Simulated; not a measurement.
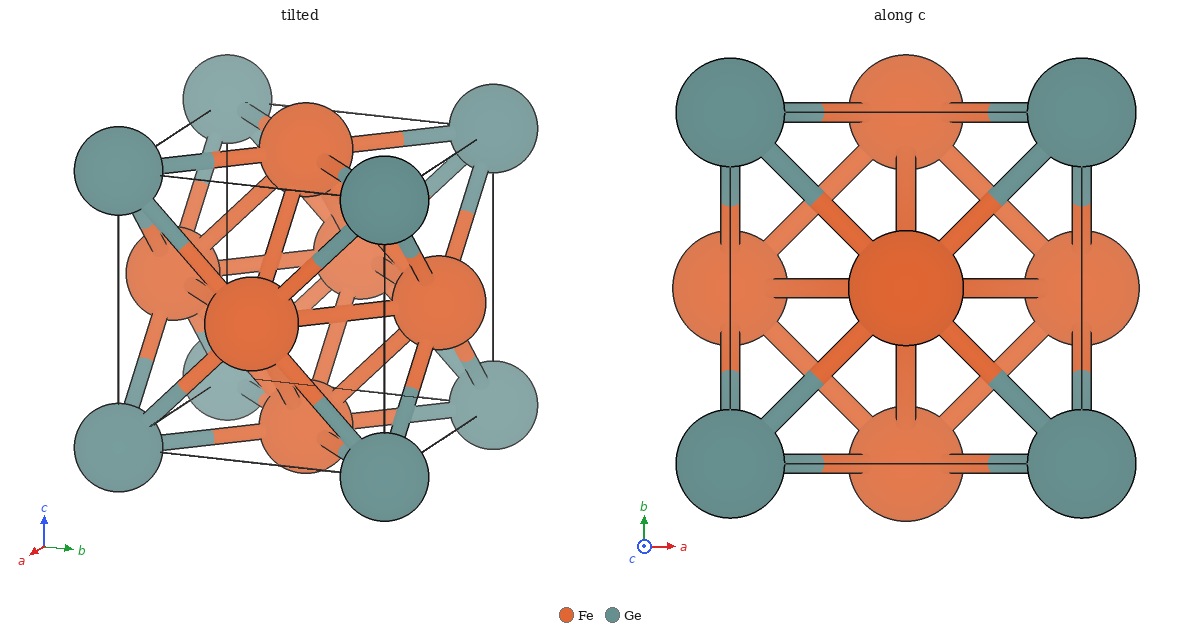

We look at a ball-and-stick model of the crystal slightly off an axis and along the c axis. The wireframe shows the conventional unit cell.

Treated as bonds: Fe–Fe up to 2.43 Å, Fe–Ge up to 3.03 Å (cut-off distances).

**Which compound is drawn?**

Fe$_{3}$Ge. The cell holds 3 Fe, 1 Ge, counting shared atoms by their share.

**To which lattice type does it belong?**

Primitive cubic.

**Which of the 230 space groups is it?**

Pm-3m (No. 221), with Fe on 3c and Ge on 1a.

The model was built from a structure listed in the Materials Project. The cell was then strained or its atoms displaced on purpose. It went into a calculation with the program.

At this level of theory the run's own cell isn't at rest (compressed, at 31 GPa), so its distances can differ from those at equilibrium, the more so the softer the solid.

Run time: the run behind this (4 atoms in its input) needed 1.4 s of wall time on 2 threads of Arm Neoverse V2, with a peak memory of 0.35 GiB. The host was shared, so the time is rough. The program was a development build.
